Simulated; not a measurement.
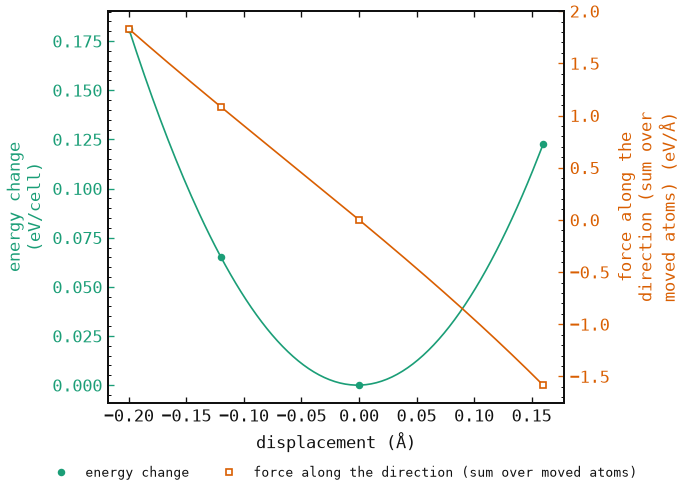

The picture above shows the energy change and force along the direction (sum over moved atoms) against displacement for Al₂Ru, space group I4/mmm (No. 139).

Cell as given: a = 4.414 Å, b = 4.755 Å, c = 6.980 Å, α = 81.56°, β = 71.57°, γ = 62.34°; 9 atoms.

How it was computed, with an electronic-structure code: one atom of a crystal moved along a line, all else fixed, by plane-wave density functional theory with PAW datasets, free energies less that of the undisturbed cell; scalar-relativistic. Level: PBEsol, no spin polarisation.

```csv
setting,value
wave cutoff,420 eV
k mesh,12×12×12
occupations,Gaussian
smearing width,0.15 eV
k shift,"(0, 0, 0) (mesh steps)"
start,relaxed
moved atom,1
direction,"(-0.6044, 0.6044, -0.5189) (Cartesian unit vector)"
```

Give the values behind the plot as a table.

```json
{"displacement (Å)": "-0.20", "energy change (eV/cell)": "0.1812", "force along the direction (sum over moved atoms) (eV/Å)": "1.83"}
{"displacement (Å)": "-0.12", "energy change (eV/cell)": "0.0651", "force along the direction (sum over moved atoms) (eV/Å)": "1.08"}
{"displacement (Å)": "0.00", "energy change (eV/cell)": "0.0000", "force along the direction (sum over moved atoms) (eV/Å)": "0.00"}
{"displacement (Å)": "0.16", "energy change (eV/cell)": "0.1226", "force along the direction (sum over moved atoms) (eV/Å)": "-1.58"}
```

Timing: 4 of the runs behind this (PBEsol single point; inputs of 9 atoms) took 28 s to 3.5 min of wall time each, on 1 to 2 threads of Intel Xeon Platinum 8375C (Ice Lake) or Intel Xeon Platinum 8488C (Sapphire Rapids). Launch command of the longest: `dft run input.yaml --threads 1 --pin off --max-ram 2560MiB --backend cpu --events-out ev --progress --plain --runs-dir out`. The hosts were shared with other jobs. The program was a development build.
